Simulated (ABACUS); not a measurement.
**Electronic-structure run, with input and output: BP (part 2 of 2)**

Continued. System: BP (2 atoms in the cell). Method: Kohn-Sham DFT of a periodic cell, PBE, SG15 ONCV 1.2 PBE, no spin polarisation (ABACUS 3.10.1); cutoff 1360.57 eV, 9×9×9 k-mesh, fermi-dirac of 0.05 eV. The structure derives from an entry of the Crystallography Open Database.

The program's output, continued:
```
----------------------------------------------------------

 LCAO ALGORITHM --------------- ION=   1  ELEC=   3--------------------------------

 Density error is 0.0171214743245
----------------------------------------------------------
     Energy           Rydberg                 eV
----------------------------------------------------------
 E_KohnSham     -18.9241272117       -257.4759597565
 E_Harris       -18.8989539445       -257.1334598842
 E_Fermi        0.7199741079         9.7957502801
----------------------------------------------------------

 LCAO ALGORITHM --------------- ION=   1  ELEC=   4--------------------------------

 Density error is 0.0020759083273
----------------------------------------------------------
     Energy           Rydberg                 eV
----------------------------------------------------------
 E_KohnSham     -18.9242231116       -257.4772645405
 E_Harris       -18.9244782370       -257.4807357008
 E_Fermi        0.7242023557         9.8532785420
----------------------------------------------------------

 LCAO ALGORITHM --------------- ION=   1  ELEC=   5--------------------------------

 Density error is 0.000255747620904
----------------------------------------------------------
     Energy           Rydberg                 eV
----------------------------------------------------------
 E_KohnSham     -18.9242239781       -257.4772763305
 E_Harris       -18.9240513704       -257.4749278828
 E_Fermi        0.7243911719         9.8558475193
----------------------------------------------------------

 LCAO ALGORITHM --------------- ION=   1  ELEC=   6--------------------------------

 Density error is 3.64261479355e-05
----------------------------------------------------------
     Energy           Rydberg                 eV
----------------------------------------------------------
 E_KohnSham     -18.9242240091       -257.4772767524
 E_Harris       -18.9241545585       -257.4763318280
 E_Fermi        0.7244435750         9.8565604995
----------------------------------------------------------

 LCAO ALGORITHM --------------- ION=   1  ELEC=   7--------------------------------

 Density error is 1.37761019752e-06
----------------------------------------------------------
     Energy           Rydberg                 eV
----------------------------------------------------------
 E_KohnSham     -18.9242240101       -257.4772767655
 E_Harris       -18.9242240618       -257.4772774693
 E_Fermi        0.7244516004         9.8566696913
----------------------------------------------------------

 LCAO ALGORITHM --------------- ION=   1  ELEC=   8--------------------------------

 Density error is 1.59585031379e-07
----------------------------------------------------------
     Energy           Rydberg                 eV
----------------------------------------------------------
 E_KohnSham     -18.9242240101       -257.4772767655
 E_Harris       -18.9242238444       -257.4772745112
 E_Fermi        0.7244515628         9.8566691796
----------------------------------------------------------

 LCAO ALGORITHM --------------- ION=   1  ELEC=   9--------------------------------

 Density error is 5.22690760924e-08
----------------------------------------------------------
     Energy           Rydberg                 eV
----------------------------------------------------------
 E_KohnSham     -18.9242240101       -257.4772767655
 E_KS(sigma->0) -18.9242240086       -257.4772767456
 E_Harris       -18.9242241255       -257.4772783362
 E_band         1.6139890485         21.9594475688
 E_one_elec     6.4417157062         87.6440385001
 E_Hartree      1.2602530229         17.1466220325
 E_xc           -5.6429531947        -76.7763169948
 E_Ewald        -20.9832395415       -285.4916202635
 E_entropy(-TS) -0.0000000029        -0.0000000397
 E_descf        0.0000000000         0.0000000000
 E_exx          0.0000000000         0.0000000000
 E_Fermi        0.7244516235         9.8566700047
----------------------------------------------------------

 charge density convergence is achieved
 final etot is -257.47727677 eV
 EFERMI = 9.8566700047 eV

 STATE ENERGY(eV) AND OCCUPATIONS    NSPIN == 1
 1/35 kpoint (Cartesian) = 0.0000 0.0000 0.0000 (673 pws)
       1       -6.18713     0.00274348
       2        9.22693     0.00274347
       3        9.22693     0.00274347
       4        9.22693     0.00274347
       5        12.6583    1.26846e-27
       6        12.6583    1.26846e-27
       7        12.6583    1.26846e-27
       8        16.6074    6.34319e-62
       9        20.8391        0.00000
      10        21.4325        0.00000
      11        21.4325        0.00000
      12        24.9761        0.00000
      13        24.9761        0.00000
      14        24.9761        0.00000

 2/35 kpoint (Cartesian) = -0.11111 0.11111 0.11111 (677 pws)
       1       -5.97765      0.0219479
       2        7.69494      0.0219479
       3        8.87658      0.0219479
       4        8.87658      0.0219479
       5        13.1417    6.43032e-31
       6        13.1438    6.15802e-31
       7        13.1438    6.15802e-31
       8        17.2320    1.90470e-66
       9        20.6392        0.00000
      10        20.6392        0.00000
      11        21.4813        0.00000
      12        24.5253        0.00000
      13        26.4866        0.00000
      14        26.4866        0.00000

 3/35 kpoint (Cartesian) = -0.22222 0.22222 0.22222 (671 pws)
       1       -5.33302      0.0219479
       2        5.06153      0.0219479
       3        8.25541      0.0219479
       4        8.25541      0.0219479
       5        13.2769    4.30426e-32
       6        13.9039    1.54004e-37
       7        13.9039    1.54004e-37
       8        18.5373    8.75018e-78
       9        20.1468        0.00000
      10        20.1468        0.00000
      11        22.2742        0.00000
      12        25.0826        0.00000
      13        29.1420        0.00000
      14        29.1420        0.00000

 4/35 kpoint (Cartesian) = -0.33333 0.33333 0.33333 (670 pws)
       1       -4.30058      0.0219479
       2        2.51245      0.0219479
       3        7.76097      0.0219479
       4        7.76097      0.0219479
       5        13.1486    5.59673e-31
       6        14.1189    2.08988e-39
       7        14.1189    2.08988e-39
       8        19.3409    9.17299e-85
       9        21.1582        0.00000
      10        21.1582        0.00000
      11        22.6931        0.00000
      12        26.9960        0.00000
      13        29.8939        0.00000
      14        29.8939        0.00000

 5/35 kpoint (Cartesian) = -0.44444 0.44444 0.44444 (666 pws)
       1       -3.14842      0.0219479
       2       0.565711      0.0219479
       3        7.50337      0.0219479
       4        7.50337      0.0219479
       5        13.0453    4.41641e-30
       6        14.0048    2.04927e-38
       7        14.0048    2.04927e-38
       8        19.3960    3.04789e-85
       9        23.2032        0.00000
      10        23.2032        0.00000
      11        23.7897        0.00000
      12        27.1345        0.00000
      13        27.4417        0.00000
      14        27.4417        0.00000

 6/35 kpoint (Cartesian) = 0.0000 0.0000 0.22222 (672 pws)
       1       -5.90489      0.0164609
       2        8.24224      0.0164609
       3        8.24224      0.0164609
       4        8.27789      0.0164609
       5        12.1518    1.91137e-22
       6        13.9680    3.20796e-38
       7        13.9680    3.20796e-38
       8        16.9434    4.59072e-64
       9        19.7388    2.40570e-88
      10        21.7331        0.00000
      11        21.7441        0.00000
      12        25.5661        0.00000
      13        25.5661        0.00000
      14        26.5828        0.00000

[... levels at 29 further k points ...]

 correction force for each atom along direction 1 is 0.00836538
 correction force for each atom along direction 2 is -0.0612098
 correction force for each atom along direction 3 is -0.00867596
------------------------------------------------------------------------------------------
 TOTAL-FORCE (eV/Angstrom)
------------------------------------------------------------------------------------------
                        P1         0.0000000000         0.0000000000         0.0000000000
                        B1         0.0000000000         0.0000000000         0.0000000000
------------------------------------------------------------------------------------------

----------------------------------------------------------------
 TOTAL-STRESS (KBAR)
----------------------------------------------------------------
         6.7711979496         0.0000000000         0.0000000000
         0.0000000000         6.7711979496        -0.0000000000
        -0.0000000000        -0.0000000000         6.7711979496
----------------------------------------------------------------
 TOTAL-PRESSURE: 6.771198 KBAR

 --------------------------------------------
 !FINAL_ETOT_IS -257.4772767654575887 eV
 --------------------------------------------
```

Standard output:
```
ABACUS v3.10.1

               Atomic-orbital Based Ab-initio Computation at UStc

 UNIFORM GRID DIM        : 40 * 40 * 40
 UNIFORM GRID DIM(BIG)   : 8 * 8 * 8
 ---------------------------------------------------------
 Self-consistent calculations for electrons
 ---------------------------------------------------------
 SPIN    KPOINTS         PROCESSORS  THREADS     NBASE
 1       35              4           4           58
 ---------------------------------------------------------
 Use Systematically Improvable Atomic bases
 ---------------------------------------------------------
 ELEMENT ORBITALS        NBASE       NATOM       XC
 P       3s3p2d1f-7au    29          1
 B       3s3p2d1f-7au    29          1
 ---------------------------------------------------------
 Initial plane wave basis and FFT box
 ---------------------------------------------------------
 -------------------------------------------
 SELF-CONSISTENT :
 -------------------------------------------
 START CHARGE      : atomic
 ITER       ETOT/eV          EDIFF/eV         DRHO
 GE1     -2.57097919e+02   0.00000000e+00   1.9616e-01
 GE2     -2.57441409e+02  -3.43490537e-01   5.9143e-02
 GE3     -2.57475960e+02  -3.45503023e-02   1.7121e-02
 GE4     -2.57477265e+02  -1.30478399e-03   2.0759e-03
 GE5     -2.57477276e+02  -1.17900527e-05   2.5575e-04
 GE6     -2.57477277e+02  -4.21919751e-07   3.6426e-05
 GE7     -2.57477277e+02  -1.30214480e-08   1.3776e-06
 GE8     -2.57477277e+02  -4.20533200e-12   1.5959e-07
 GE9     -2.57477277e+02   3.38360046e-12   5.2269e-08
----------------------------------------------------------------
 TOTAL-STRESS (KBAR)
----------------------------------------------------------------
         6.7711979496         0.0000000000         0.0000000000
         0.0000000000         6.7711979496        -0.0000000000
        -0.0000000000        -0.0000000000         6.7711979496
----------------------------------------------------------------
 TOTAL-PRESSURE: 6.771198 KBAR
```

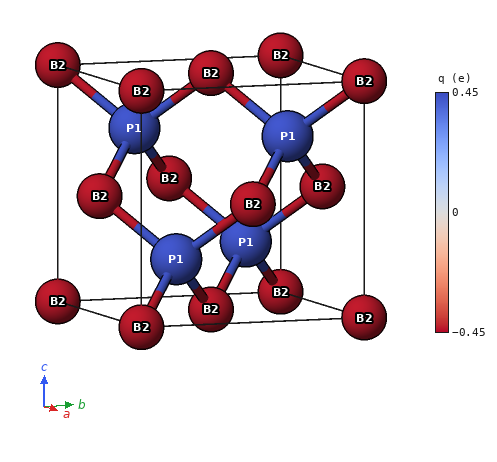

Mulliken charges, as the colour of each atom (ball-and-stick view of the cell 4 times as large as that of the calculation, set on its symmetry axes, seen slightly off an axis; atoms are numbered from 1 in the order of the input). By element: P +0.43 and B −0.43 e.

The run was set up as follows.

Input:
```
INPUT_PARAMETERS
suffix              BP
calculation         scf
basis_type          lcao
pseudo_dir          ./
orbital_dir         ./
latname             fcc
symmetry            1
dft_functional      pbe
ecutwfc             100
pseudo_rcut         10
nspin               1
nbands              14
ks_solver           genelpa
smearing_method     fd
smearing_sigma      0.00367493
scf_thr             1e-07
scf_nmax            100
mixing_type         broyden
mixing_beta         0.7
cal_force           1
cal_stress          1
out_mul             1
out_chg             1
```

File STRU:
```
ATOMIC_SPECIES
P 30.9738 P_ONCV_PBE-1.2.upf
B 10.8100 B_ONCV_PBE-1.2.upf

NUMERICAL_ORBITAL
P_confined-atom_7au_3s3p2d1f.orb
B_confined-atom_7au_3s3p2d1f.orb

LATTICE_CONSTANT
8.5755771536

ATOMIC_POSITIONS
Direct

P
0.0
1
0.2500000000 0.2500000000 0.2500000000 1 1 1

B
0.0
1
0.0000000000 0.0000000000 0.0000000000 1 1 1
```

File KPT:
```
K_POINTS
0
Gamma
9 9 9 0 0 0
```

Run as:
```bash
OMP_NUM_THREADS=1 mpirun -np 4 abacus > log
```

Results in brief:

```tsv
quantity	value
outcome	converged
space group (tolerance 0.01 Å)	F-43m (216)
electrons treated	8
free energy	−257.4773 eV
Fermi energy of the self-consistent step	9.857 eV
gap on the k-point mesh	1.30 eV
pressure	0.68 GPa
largest force (length of the vector)	under 0.001 eV/Å
hardware	4 threads of Intel Xeon (Sapphire Rapids), 16 GiB of memory available, shared host
```

Points of doubt noted for this run: home made orbitals.
